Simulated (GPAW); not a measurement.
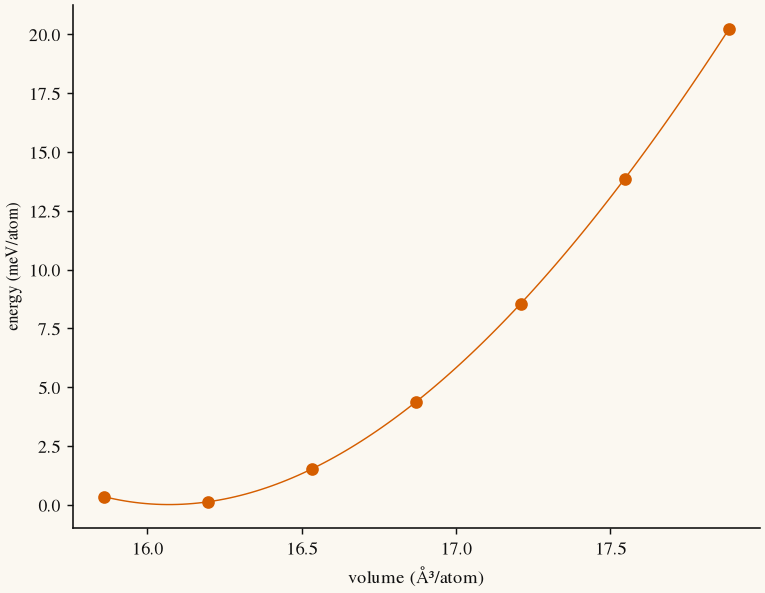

The plot gives the computed energy against volume.

Calculation (GPAW 26.7.0): PAW DFT in plane waves, on a grid or in atomic orbitals, no spin polarisation; energies at scaled volumes of the given cell, shape and fractions fixed, counted from the fit's minimum, third-order Birch-Murnaghan fit. Level: PBE with D3(BJ).

For which of these solids was it computed?
A. CaF₂, Fm-3m (No. 225)
B. W, Im-3m (No. 229)
C. LiCl, Fm-3m (No. 225)

C, LiCl: energy from 0.12 meV/atom to 20.24 meV/atom, V0 16.07 Å³/atom, B0 38.3 GPa. The others give: W, energy from 0.44 meV/atom to 60.35 meV/atom, V0 15.76 Å³/atom, B0 315 GPa; CaF₂, energy from 0.39 meV/atom to 18.45 meV/atom, V0 13.7 Å³/atom, B0 80.7 GPa.

Time and hardware: 3 timed runs behind this (PBE+D3(BJ) equation of state) took 47 to 65 s of wall time each, on one thread of AMD EPYC 9R45 (Zen 5) or Arm Neoverse V1. The hosts were shared, so the times are rough.
